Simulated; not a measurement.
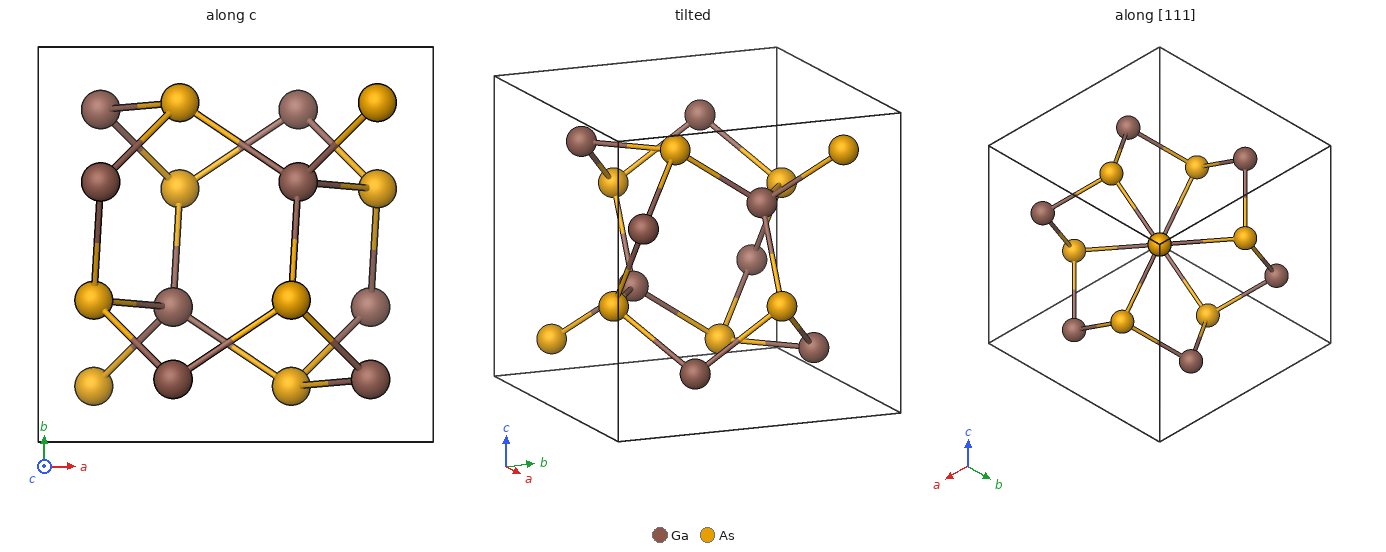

A ball-and-stick rendering, viewed along the c axis, slightly off an axis and along [111]. The frame is the conventional unit cell; atoms at its boundary are shown with their periodic copies.

The bonds drawn are As–Ga up to 3.09 Å (cut-off distances).

> Formula?

GaAs. The cell holds 8 Ga, 8 As, counting shared atoms by their share.

> State the lattice type.

Primitive cubic.

> Give the space group.

Pa-3 (No. 205), with Ga on 8c and As on 8c.

> What is the coordination of Ga?

Each Ga has four As in a distorted tetrahedral arrangement.

> How far does the bonding extend?

The bonds build a three-dimensional framework.

The starting point was a structure listed in the Materials Project. Earlier steps of the study may have refined or changed the cell and positions. A calculation with the program used it as input.

Cost: the PBE single point behind this (16 atoms in its input) took 30 s (wall time) on one thread of Arm Neoverse V2, with a peak memory of 0.78 GiB. The host was shared, and the program was a development build.
